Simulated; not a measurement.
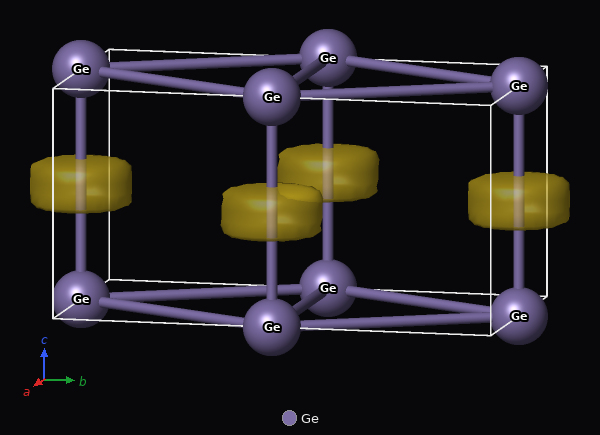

Figure 1: Ge. Isosurface of the electron localisation function at 0.55 (yellow), seen slightly off an axis. Only the valence region is drawn (cores and ρ < 0.01 e/Å³ removed). Sticks mark near contacts.

Space group Cmmm; a cell that goes back to a database of computed crystals (as listed there, or changed since), not necessarily the ambient phase.

The calculation used DFT r2SCAN, scalar-relativistic, plane waves, PAW.

In a PAW calculation such maps are meaningful between the atoms, not at the nuclei.

The calculation's input:

```
crystal:
  lattice:
    - [1.397149, -2.600516, 0.0]
    - [1.397149, 2.600516, 0.0]
    - [0.0, 0.0, 2.698231]
  atoms:
    - { symbol: Ge, position: [0.5, 0.5, 0.0] }
basis:
  ecutwfc: 500
kpoints:
  mp_grid: { grid: [16, 16, 16] }
hamiltonian:
  xc: r2scan
scf:
  occupations: { method: gaussian, width: 0.1 }
output:
  forces: true
  stress: true
  eigenvalues: true
  write_density: true
  write_potential: true
  elf: true
  volumetric_format: npy
relax:
  adjacent_minimum: "off"
  f_tol: 0.005
  max_steps: 80
  cell: { stress_tol: 0.05 }
```

Run with:

```sh
dft run input.yaml --threads 2 --pin off --max-ram 5120MiB --backend cpu --events-out ev --progress --plain --runs-dir out
```

Below, planes, directions and counts refer to the conventional cell (a = 2.77 Å, b = 5.10 Å, c = 2.65 Å, α = 90.00°, β = 90.00°, γ = 90.00°).

The fields are those of the run's last geometry, not of the input's.

Question: Describe the localisation domains.

Answer: At this value the surface marks out two regions between bonded Ge–Ge atoms, counted in one cell of 2 atoms. Regions shared between cells count once. Along the contacts the grid gives the following. Ge–Ge (2.65 Å): the ELF peaks at about 0.70 between the atoms. Ge–Ge (2.77 Å): the ELF reaches about 0.50 near the midpoint.

Question: Does the calculation give a band gap?

Answer: It is gapless in this calculation (a metal or semimetal).
